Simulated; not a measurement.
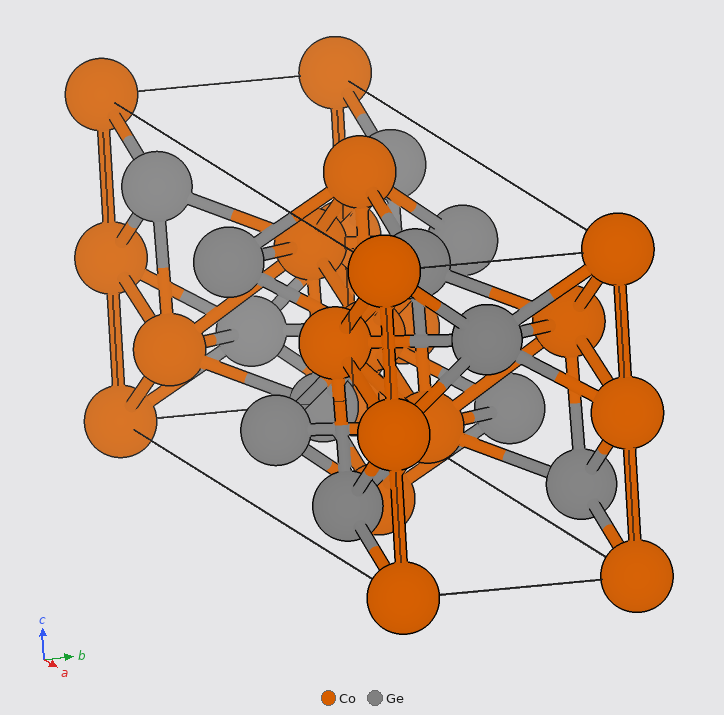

View slightly off an axis, drawn as a ball-and-stick model. Thin lines show the conventional unit cell, with boundary atoms drawn in all their periodic places. Cell: a = 11.61 Å, b = 3.71 Å, c = 4.87 Å, α = 90.00°, β = 99.25°, γ = 90.00°.

The structure comes from a structure listed in the Materials Project. Earlier steps of the study may have refined or changed the cell and positions. The program was used for an electronic-structure calculation on it.

Q: Explain the picture.

A: Formula: CoGe. The structure has C2/m (No. 12) symmetry and a base-centred monoclinic lattice. Content of the cell: 8 Co, 8 Ge (Z = 8). By contacts within bonding range, the coordination numbers are Co 10 and Ge 6.

Theory: DFT r2SCAN, scalar-relativistic, plane waves, PAW. Numerical settings: plane-wave cutoff 500 eV, k-points about 0.18 Å⁻¹ apart, Gaussian smearing of 0.1 eV, no spin polarisation (a spin-restricted run, not always the ground state).

Q: What is the band gap, if any?

A: No gap: in this calculation bands cross the Fermi level.

Q: How charged are the atoms, by the Bader scheme?

A: Co -0.18 to -0.14 e; Ge +0.13 to +0.19 e.

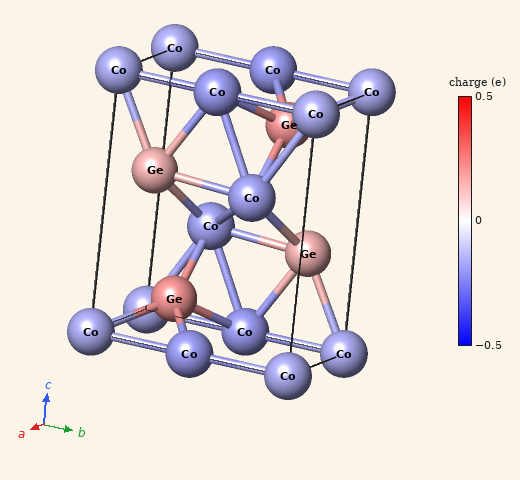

The atoms coloured by those charges. The run's cell of 8 atoms is drawn in a reduced setting, so axes and origin can differ from the first picture.

Q: Does the calculation find this structure at rest?

A: Yes. All forces vanish to within 0.01 eV/Å. The pressure is 0.0 GPa, close to zero.

Time and hardware: a run of the r2SCAN single point behind this (8 atoms in its input) needed 7.9 min of wall time on 2 threads of Arm Neoverse V2, with a peak memory of 4.1 GiB. Command: `dft run input.yaml --threads 2 --pin off --max-ram 5120MiB --backend cpu --events-out ev --progress --plain --runs-dir out`. The host was shared, and the program was a development build.
